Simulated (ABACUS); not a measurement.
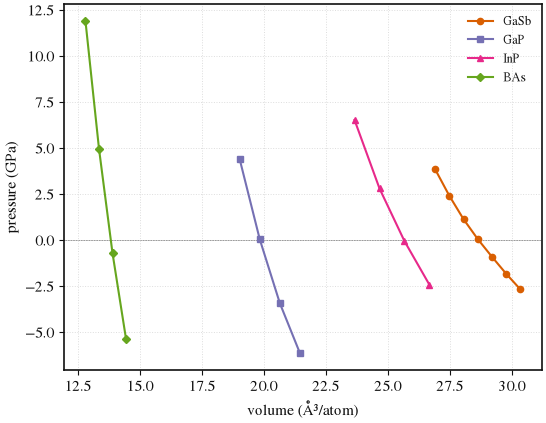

Caption: Pressure against volume, with one curve for each compound, for BAs, GaP, GaSb and InP (all in space group F-43m (No. 216)).

Settings that differ: GaSb: density cutoff 5440 eV, wave cutoff 1360 eV, k mesh 6×6×6; GaP: density cutoff 5120 eV, wave cutoff 1280 eV, k mesh 5×5×5; InP: density cutoff 5440 eV, wave cutoff 1360 eV, k mesh 6×6×6; BAs: density cutoff 5280 eV, wave cutoff 1320 eV, k mesh 6×6×6.

The fitted equilibrium volumes, smallest first, are BAs 13.834, GaP 19.899, InP 25.646, GaSb 28.645 Å³/atom. The fitted bulk moduli, smallest first, are GaSb 52.3, InP 67.5, GaP 94.0, BAs 135.9 GPa. For GaSb, the pressure falls from 3.83 GPa at volume 26.91 Å³/atom to −2.69 GPa at 30.34 Å³/atom, and changes sign near 28.65 Å³/atom. For GaP, the pressure falls from 4.38 GPa at volume 19.03 Å³/atom to −6.15 GPa at 21.45 Å³/atom, and changes sign near 19.84 Å³/atom. For InP, the pressure falls from 6.51 GPa at volume 23.66 Å³/atom to −2.44 GPa at 26.68 Å³/atom, and changes sign near 25.6 Å³/atom.

Computed with ABACUS 3.10.1: DFT in plane waves or numerical atomic orbitals with pseudopotentials, no spin polarisation; energies at scaled volumes of the given cell, shape and fractions fixed, counted from the fit's minimum, third-order Birch-Murnaghan fit. Level: r2SCAN.

```json
{"setting": "occupations", "value": "Fermi–Dirac"}
{"setting": "smearing width", "value": "0.05 eV"}
{"setting": "potentials", "value": "SG15 ONCV 1.2 PBE"}
```

Limits of the calculation: home made orbitals (GaSb, InP).

Cost: 22 of the runs behind this (r2SCAN equation of state; inputs of 2 atoms) took 9.2 to 87 s of wall time each (median 12 s), on 4 MPI ranks of various AMD EPYC and Intel Xeon processors. Launch command of the longest: `OMP_NUM_THREADS=1 mpirun -np 4 abacus > log`. The hosts were shared, so the times are rough.
